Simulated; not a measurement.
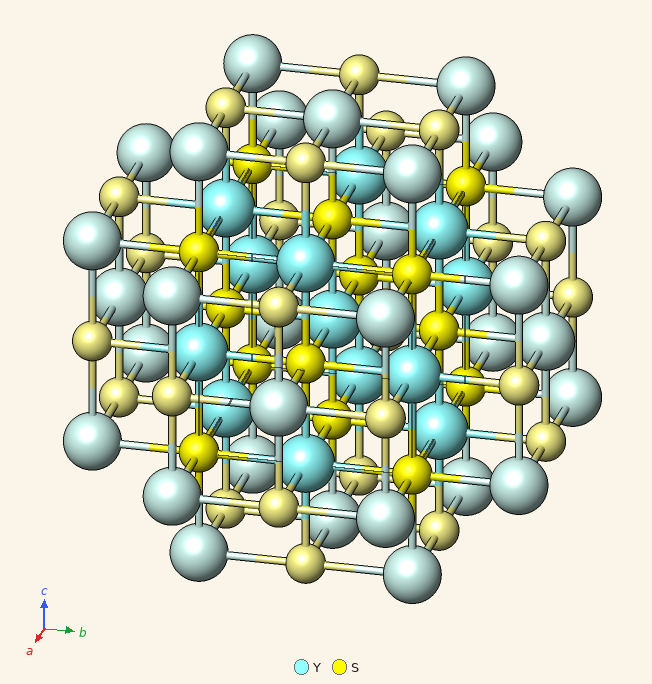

Ball-and-stick drawing of the structure, looking from a general direction. The conventional unit cell is outlined; an atom on or near a face, edge or corner is repeated at each equivalent position. Neighbours across the faces are drawn wherever a bond reaches them, in fainter colours.

Its composition is YS. The symmetry is that of Fm-3m (No. 225), on a face-centred cubic lattice. The prototype is rock salt (NaCl type). With Z = 4, the cell contains 4 Y, 4 S. Y is coordinated by six S in an octahedral arrangement. The S atoms are each bonded to six Y in an octahedral arrangement. The bonds build a three-dimensional framework.

Starting structure: a structure as deposited in the Crystallography Open Database. The cell was then strained or its atoms displaced on purpose. An electronic-structure calculation with the program was run on it.

At this level of theory the cell isn't at rest (compressed, at 14 GPa), so its distances can differ from those at equilibrium, the more so the softer the solid.

Timing: the PBE single point behind this (2 atoms in its input) took 8.8 s of wall time on one thread (processor not recorded). The program was a development build.
